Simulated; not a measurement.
Convergence test: the density cutoff is varied and all else is held.
LiHPd (P4/mmm, 3 atoms in the cell); DFT PBE, scalar-relativistic, plane waves, PAW; cutoff 420 eV, 16×16×12 k-mesh, Gaussian smearing of 0.1 eV.
ΔE is the free energy less its value at the largest setting, 3780 eV.
Dashed lines or grey bands mark the tolerance: 0.1 GPa.
Values: 840 eV, 1260 eV, 1680 eV and 3780 eV.

Question: How do the results converge (to 1 meV/atom and 0.1 GPa)?

Answer: The free energy is within 1 meV/atom of the largest setting's value at every setting shown, 840 eV included. The largest deviation is 0.4 meV/atom. The pressure is within 0.1 GPa of the largest setting's value at every setting shown, 840 eV included. The largest deviation is 0.07 GPa.

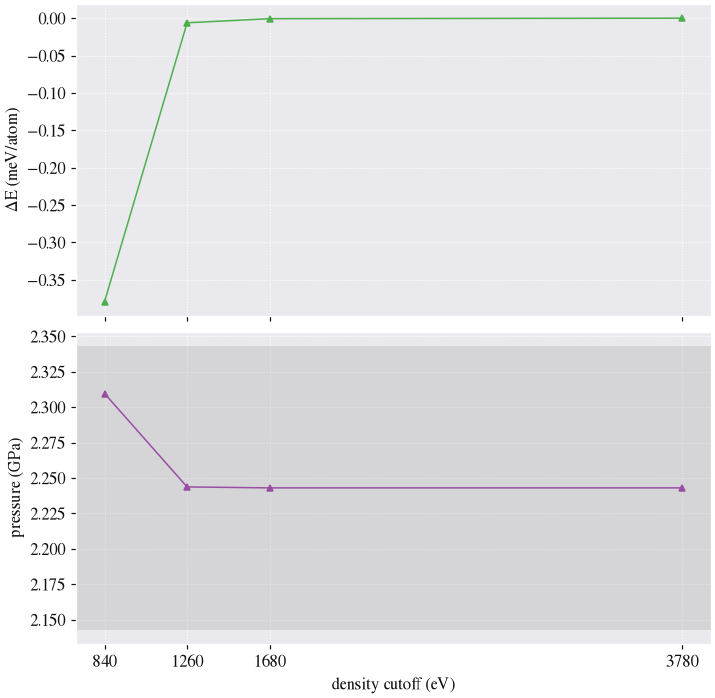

Timing: 4 timed runs behind this (PBE single point; inputs of 3 atoms) took 4.8 to 8.3 s of wall time each, on 2 threads (processor not recorded). The program was a development build.
